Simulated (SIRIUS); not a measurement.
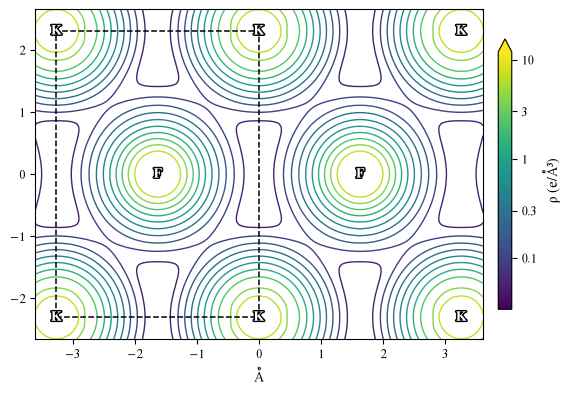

Figure 1: KF. Electron density on the (101) plane of the conventional cell.

Space group Pm-3m; a cell that goes back to a database of computed crystals (as listed there, or changed since), not necessarily the ambient phase.

Level of theory: SIRIUS, Kohn-Sham DFT of a periodic cell, PBE, all-electron FP-LAPW.

The calculation treats all electrons.

```cif
data_structure
_symmetry_space_group_name_H-M 'P 1'
_symmetry_Int_Tables_number 1
_cell_length_a 3.2590
_cell_length_b 3.2590
_cell_length_c 3.2590
_cell_angle_alpha 90.000
_cell_angle_beta 90.000
_cell_angle_gamma 90.000
_cell_volume 34.61
loop_
_atom_site_label
_atom_site_type_symbol
_atom_site_fract_x
_atom_site_fract_y
_atom_site_fract_z
_atom_site_occupancy
K1 K 0.00000 0.00000 0.00000 1
F1 F 0.50000 0.50000 0.50000 1
```

Question: Describe what can be read from this map.

Answer:
- Atoms in the plane: K and F.
- K–F (2.82 Å): ρ is about 0.09 e/Å³ halfway.
- Between the atoms the lowest density in this plane is 0.03 e/Å³.

Question: Metal or insulator at this level of theory?

Answer: It is gapped, with a Kohn–Sham gap of 6.3 eV on the k-point mesh (the band edges may lie off the mesh, which would make the gap smaller).

Time and hardware: the PBE single point behind this (2 atoms in its input) took 75 s of wall time on one thread of Arm Neoverse V2. The host was shared with other jobs, which can slow a run.
